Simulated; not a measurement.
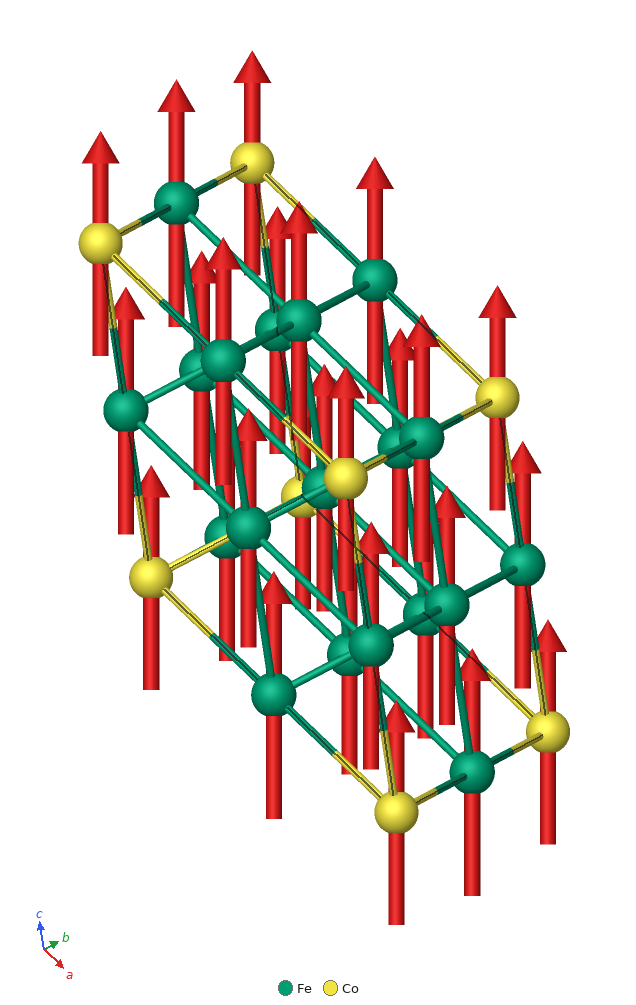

We look at a ball-and-stick model of the crystal slightly off an axis. The lines enclose the simulation cell; boundary atoms appear with their images. Arrows are the site magnetic moments above 0.25 μB; longer means larger, and red and blue are up and down (without spin-orbit coupling the axis itself is arbitrary).

This is the state reached for Fe₇Co. Computational set-up: DFT PBEsol, scalar-relativistic, plane waves, PAW, E_cut = 420 eV, a 10×10×10 grid in reciprocal space, Gaussian smearing of 0.1 eV, collinear spins.

### Characterise the magnetic order.

Ferromagnetic (within this cell). Site moments: 7 Fe +1.9 to +2.1 μB and 1 Co +1.6 μB. The net spin moment of the whole cell is 15.9 μB.

The starting point was a structure listed in the Materials Project. The cell was then strained or its atoms displaced on purpose. The program was used for an electronic-structure calculation on it.

At this level of theory the run's own cell isn't at rest (compressed, at 37 GPa), so its distances can differ from those at equilibrium, the more so the softer the solid, and its magnetic state may change on relaxation.

The PBEsol single point behind this (8 atoms in its input) needed 55 s (wall time) on 2 threads of Arm Neoverse V1, with a peak memory of 0.8 GiB. Command: `dft run input.yaml --threads 2 --pin off --max-ram 5120MiB --backend cpu --events-out ev --progress --plain --runs-dir out`. The host was shared with other jobs. The program was a development build.
